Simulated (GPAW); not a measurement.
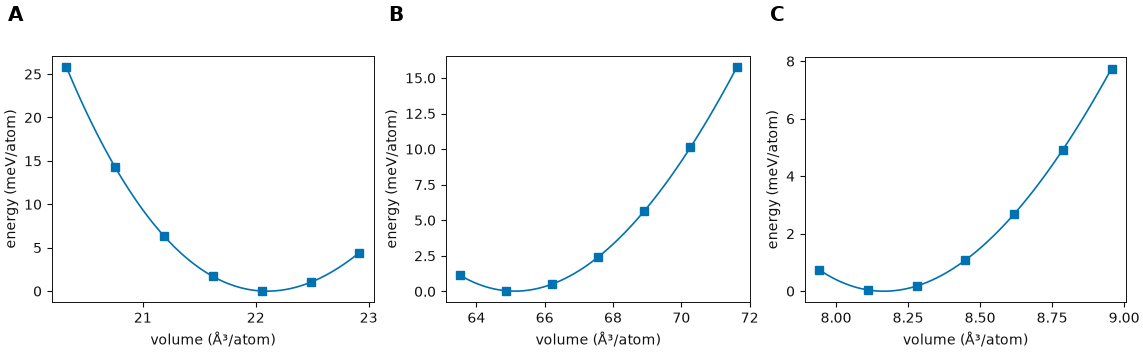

Each panel shows the energy against volume for one of these solids: Ba, Fm-3m (No. 225); LiH, Fm-3m (No. 225); Mg₂Ge, Fm-3m (No. 225).

How it was computed, with GPAW 26.7.0: PAW DFT in plane waves, on a grid or in atomic orbitals, no spin polarisation; energies at scaled volumes of the given cell, shape and fractions fixed, counted from the fit's minimum, third-order Birch-Murnaghan fit. Level: PBE.

> Match the panels to the solids.

A is Mg₂Ge (energy from 0.02 meV/atom to 25.79 meV/atom, V0 22.1 Å³/atom, B0 50.1 GPa); B is Ba (energy from 0.03 meV/atom to 15.76 meV/atom, V0 65.12 Å³/atom, B0 8.8 GPa); C is LiH (energy from 0.04 meV/atom to 7.74 meV/atom, V0 8.166 Å³/atom, B0 37.2 GPa).

Timing: 3 timed runs behind this (PBE equation of state) took 54 s to 2.7 min of wall time each, on one thread of Arm Neoverse V1 or Arm Neoverse V2. The hosts were shared with other jobs, which can slow a run.
